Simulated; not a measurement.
## Single-point calculation of Co$_{2}$Si (part 2 of 2)

The same run, continued: Co$_{2}$Si (Pnma, 12 atoms in the cell); DFT r2SCAN, scalar-relativistic, plane waves, PAW, spin-polarised; cutoff 500 eV, 4×6×4 k-mesh, Gaussian smearing of 0.1 eV, collinear spins. The structure derives from an entry of the Crystallography Open Database.

Output, continued:
```
  k-point 0 ↑: bands = ["-82.3193", "-82.3188", "-82.3022", "-82.3021", "-81.7900", "-81.7896", "-81.7833", "-81.7833", "-44.3975", "-44.3941", "-44.2913", "-44.2902", "-44.1683", "-44.1618", "-44.1006", "-44.0990", "-43.9890", "-43.9856", "-43.9653", "-43.9650", "-43.7563", "-43.7540", "-43.7492", "-43.7488", "-43.6131", "-43.6077", "-43.5777", "-43.5770", "-43.5712", "-43.5646", "-43.5357", "-43.5320", "4.2099", "6.8347", "6.9361", "9.0477", "10.5365", "10.9002", "11.5592", "11.7421", "12.0825", "12.3319", "12.5195", "12.7434", "12.8193", "13.0230", "13.0257", "13.1006", "13.2467", "13.4526", "13.5406", "13.6244", "13.7725", "14.0800", "14.2332", "14.3315", "14.6145", "14.6664", "14.7104", "14.7983", "14.8664", "15.1238", "15.2053", "15.2237", "15.2536", "15.3400", "15.3651", "15.5349", "15.7257", "15.7343", "15.8191", "15.9051", "15.9647", "16.0791", "16.1222", "16.2069", "16.2295", "16.2891", "16.6548", "16.9996", "18.1930", "18.4594", "19.1594", "19.9942", "20.1059", "20.6020", "21.0604", "21.2088", "22.1455", "22.5179", "22.9974", "23.3726", "24.1527", "24.2143", "24.6481", "25.8569", "25.8617", "25.8896", "26.6764", "26.9174", "27.2255", "27.7435", "27.9815", "28.2211", "28.2807", "28.5105"]
  k-point 1 ↑: bands = ["-82.3192", "-82.3189", "-82.3022", "-82.3021", "-81.7899", "-81.7897", "-81.7833", "-81.7833", "-44.3970", "-44.3946", "-44.2912", "-44.2903", "-44.1673", "-44.1627", "-44.1003", "-44.0992", "-43.9885", "-43.9861", "-43.9653", "-43.9650", "-43.7552", "-43.7533", "-43.7499", "-43.7499", "-43.6123", "-43.6085", "-43.5776", "-43.5771", "-43.5703", "-43.5657", "-43.5350", "-43.5325", "4.3976", "5.8093", "7.9694", "9.0101", "10.5587", "11.1189", "11.1704", "11.7969", "12.1619", "12.2631", "12.5826", "12.6563", "12.7651", "12.8988", "13.0948", "13.1637", "13.1945", "13.4302", "13.4523", "13.5573", "13.9537", "14.0084", "14.0568", "14.1223", "14.6492", "14.7345", "14.8293", "14.9609", "15.0036", "15.0062", "15.1906", "15.2428", "15.3080", "15.4678", "15.5174", "15.5716", "15.6426", "15.7363", "15.9037", "15.9282", "16.0053", "16.0128", "16.1816", "16.1917", "16.2031", "16.5380", "16.7336", "16.8776", "17.5979", "18.4698", "18.7195", "18.9400", "20.9274", "20.9709", "21.6421", "21.6603", "21.9529", "22.5142", "22.7483", "23.9032", "24.1513", "24.5297", "24.6453", "25.2546", "25.5034", "25.6824", "26.5865", "26.7307", "26.9621", "27.6506", "27.6581", "28.4517", "28.5347", "28.7014"]
  k-point 2 ↑: bands = ["-82.3190", "-82.3190", "-82.3021", "-82.3021", "-81.7898", "-81.7898", "-81.7833", "-81.7833", "-44.3958", "-44.3958", "-44.2907", "-44.2907", "-44.1650", "-44.1650", "-44.0997", "-44.0997", "-43.9873", "-43.9873", "-43.9651", "-43.9651", "-43.7527", "-43.7527", "-43.7515", "-43.7515", "-43.6104", "-43.6104", "-43.5773", "-43.5773", "-43.5681", "-43.5681", "-43.5337", "-43.5337", "4.9467", "4.9467", "8.7333", "8.7333", "10.7346", "10.7346", "11.5591", "11.5591", "12.3712", "12.3712", "12.3784", "12.3784", "12.7866", "12.7866", "13.2008", "13.2008", "13.2624", "13.2624", "13.5100", "13.5100", "13.8530", "13.8530", "14.0117", "14.0117", "14.7838", "14.7838", "15.0392", "15.0392", "15.1248", "15.1248", "15.2573", "15.2573", "15.3200", "15.3200", "15.5407", "15.5407", "15.6948", "15.6948", "16.0012", "16.0012", "16.1203", "16.1203", "16.1347", "16.1347", "16.3537", "16.3537", "16.7331", "16.7331", "17.6877", "17.6877", "18.8135", "18.8135", "20.7279", "20.7279", "21.9048", "21.9048", "22.3702", "22.3702", "23.9456", "23.9456", "24.4854", "24.4854", "25.1017", "25.1017", "25.3822", "25.3822", "25.5055", "25.5055", "27.1204", "27.1204", "28.3204", "28.3204", "28.7450", "28.7450"]
  k-point 35 ↓: bands = ["-80.5970", "-80.5970", "-80.5970", "-80.5970", "-80.4168", "-80.4168", "-80.4168", "-80.4168", "-42.5406", "-42.5406", "-42.5406", "-42.5406", "-42.4704", "-42.4704", "-42.4704", "-42.4704", "-42.4186", "-42.4186", "-42.4186", "-42.4186", "-42.3277", "-42.3277", "-42.3277", "-42.3277", "-42.3051", "-42.3051", "-42.3051", "-42.3051", "-42.2037", "-42.2037", "-42.2037", "-42.2037", "7.6824", "7.6824", "7.6824", "7.6824", "9.9314", "9.9314", "9.9314", "9.9314", "12.9708", "12.9708", "12.9708", "12.9708", "13.3793", "13.3793", "13.3793", "13.3793", "14.5225", "14.5225", "14.5225", "14.5225", "15.2849", "15.2849", "15.2849", "15.2849", "15.6085", "15.6085", "15.6085", "15.6085", "16.0404", "16.0404", "16.0404", "16.0404", "16.1962", "16.1962", "16.1962", "16.1962", "16.3064", "16.3064", "16.3064", "16.3064", "16.9777", "16.9777", "16.9777", "16.9777", "18.2107", "18.2107", "18.2107", "18.2107", "19.0770", "19.0770", "19.0770", "19.0770", "20.9958", "20.9958", "20.9958", "20.9958", "23.9689", "23.9689", "23.9689", "23.9689", "25.2068", "25.2068", "25.2068", "25.2068", "27.9983", "27.9983", "27.9983", "27.9983", "28.6865", "28.6865", "28.6865", "28.6865", "30.4416", "30.4416"]
--- Löwdin populations: 12 sites ---
  site symbol       q [e]    m [muB]
     0     Co     16.5531     1.1690
     1     Co     16.5531     1.1690
     2     Co     16.5531     1.1690
     3     Co     16.5531     1.1690
     4     Co     16.6337     0.7184
     5     Co     16.6337     0.7184
     6     Co     16.6337     0.7184
     7     Co     16.6337     0.7184
     8     Si      4.3574    -0.1215
     9     Si      4.3574    -0.1215
    10     Si      4.3574    -0.1215
    11     Si      4.3574    -0.1215
  spilling = 0.011998 (of n_electrons = 152.000000)
```

File populations.tsv:
```
# site	symbol	l	j	q_up	q_dn
# orbitals = lowdin
# n_electrons = 152.000000
# spilling = 0.011998
0	Co	0_3S	-	0.988542	0.989109
0	Co	0_4S	-	0.307729	0.323546
0	Co	1_3P	-	2.997485	2.997580
0	Co	2_3D	-	4.567255	3.381820
1	Co	0_3S	-	0.988542	0.989109
1	Co	0_4S	-	0.307729	0.323546
1	Co	1_3P	-	2.997485	2.997580
1	Co	2_3D	-	4.567255	3.381820
2	Co	0_3S	-	0.988542	0.989109
2	Co	0_4S	-	0.307729	0.323546
2	Co	1_3P	-	2.997485	2.997580
2	Co	2_3D	-	4.567255	3.381820
3	Co	0_3S	-	0.988542	0.989109
3	Co	0_4S	-	0.307729	0.323546
3	Co	1_3P	-	2.997485	2.997580
3	Co	2_3D	-	4.567255	3.381820
4	Co	0_3S	-	0.986750	0.987139
4	Co	0_4S	-	0.296861	0.317137
4	Co	1_3P	-	2.996640	2.997040
4	Co	2_3D	-	4.395791	3.656310
5	Co	0_3S	-	0.986750	0.987139
5	Co	0_4S	-	0.296861	0.317137
5	Co	1_3P	-	2.996640	2.997040
5	Co	2_3D	-	4.395791	3.656310
6	Co	0_3S	-	0.986750	0.987139
6	Co	0_4S	-	0.296861	0.317137
6	Co	1_3P	-	2.996640	2.997040
6	Co	2_3D	-	4.395791	3.656310
7	Co	0_3S	-	0.986750	0.987139
7	Co	0_4S	-	0.296861	0.317137
7	Co	1_3P	-	2.996640	2.997040
7	Co	2_3D	-	4.395791	3.656310
8	Si	0_3S	-	0.651177	0.662873
8	Si	1_3P	-	1.466740	1.576562
9	Si	0_3S	-	0.651177	0.662873
9	Si	1_3P	-	1.466740	1.576562
10	Si	0_3S	-	0.651177	0.662873
10	Si	1_3P	-	1.466740	1.576562
11	Si	0_3S	-	0.651177	0.662873
11	Si	1_3P	-	1.466740	1.576562
```

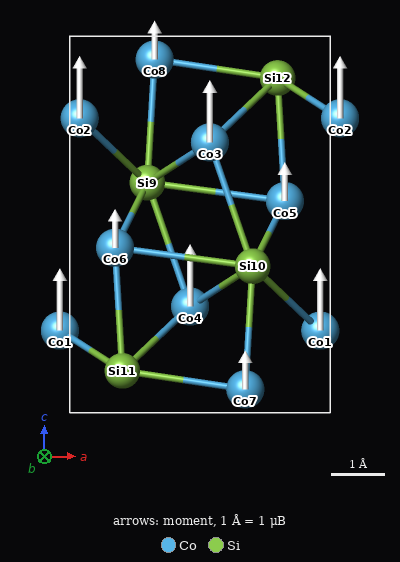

Magnetic moments of the sites as white arrows (ball-and-stick view of the cell of the calculation, along the b axis; atoms are numbered from 1 in the order of the input); small moments hardly show. The run is collinear, so the axis drawn is arbitrary. Site moments: Co1, Co2, Co3, Co4 (1.18 μB); Co5, Co6, Co7, Co8 (0.74 μB); all 4 Si atoms (−0.06 μB). They are counted near the atoms and needn't add up to the moment of the cell.

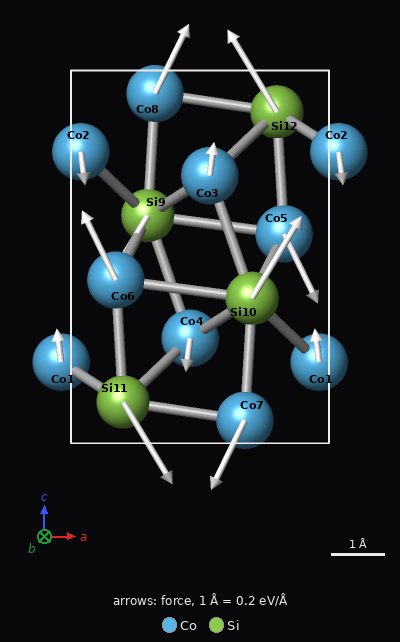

Forces on the atoms as white arrows (ball-and-stick view of the cell of the calculation, along the b axis; atoms are numbered from 1 in the order of the input). The largest act on all 4 Si atoms (0.37 eV/Å); Co5, Co6, Co7, Co8 (0.30 eV/Å); Co1, Co2, Co3, Co4 (0.13 eV/Å). The geometry is not a stationary point of this energy.

This output came from the following input.

Input file:
```yaml
crystal:
  lattice:
    - [4.918, 0.0, 0.0]
    - [0.0, 3.738, 0.0]
    - [0.0, 0.0, 7.109]
  atoms:
    - { symbol: Co, position: [0.962, 0.75, 0.218], spin: 3.0 }
    - { symbol: Co, position: [0.038, 0.25, 0.782], spin: 3.0 }
    - { symbol: Co, position: [0.538, 0.25, 0.718], spin: 3.0 }
    - { symbol: Co, position: [0.462, 0.75, 0.282], spin: 3.0 }
    - { symbol: Co, position: [0.826, 0.75, 0.562], spin: 3.0 }
    - { symbol: Co, position: [0.174, 0.25, 0.438], spin: 3.0 }
    - { symbol: Co, position: [0.674, 0.25, 0.062], spin: 3.0 }
    - { symbol: Co, position: [0.326, 0.75, 0.938], spin: 3.0 }
    - { symbol: Si, position: [0.298, 0.75, 0.611] }
    - { symbol: Si, position: [0.702, 0.25, 0.389] }
    - { symbol: Si, position: [0.202, 0.25, 0.111] }
    - { symbol: Si, position: [0.798, 0.75, 0.889] }
basis:
  ecutwfc: 500
kpoints:
  mp_grid: { grid: [4, 6, 4] }
hamiltonian:
  xc: r2scan
scf:
  occupations: { method: gaussian, width: 0.1 }
  lower_state_search: "off"
output:
  forces: true
  stress: true
  eigenvalues: true
  populations: true
magnetization:
  spin_polarized: true
```

Command:
```bash
dft run input.yaml --threads 4 --pin off --max-ram 9216MiB --backend cpu --events-out ev --progress --plain --runs-dir out
```

Key numbers:

```csv
quantity,value
outcome,converged
space group (tolerance 0.01 Å),Pnma (62)
electrons treated,152
free energy,−43612.3359 eV
Fermi energy,16.971 eV
gap on the k-point mesh,none (metallic)
net moment of the cell,6.70 μB
integrated absolute moment,8.76 μB
pressure,−8.77 GPa
largest force (length of the vector),0.367 eV/Å
hardware,"4 threads of Arm Neoverse V1, 24 GiB of memory available, shared host"
wall time,84 s (CPU time 5.5 min)
peak memory,1.4 GiB
```

The electronic state found may not be the lowest one. The program warns: no lower state was ruled out. The cell is under a tension of 8.8 GPa at this level, so it is not at its volume of zero pressure.
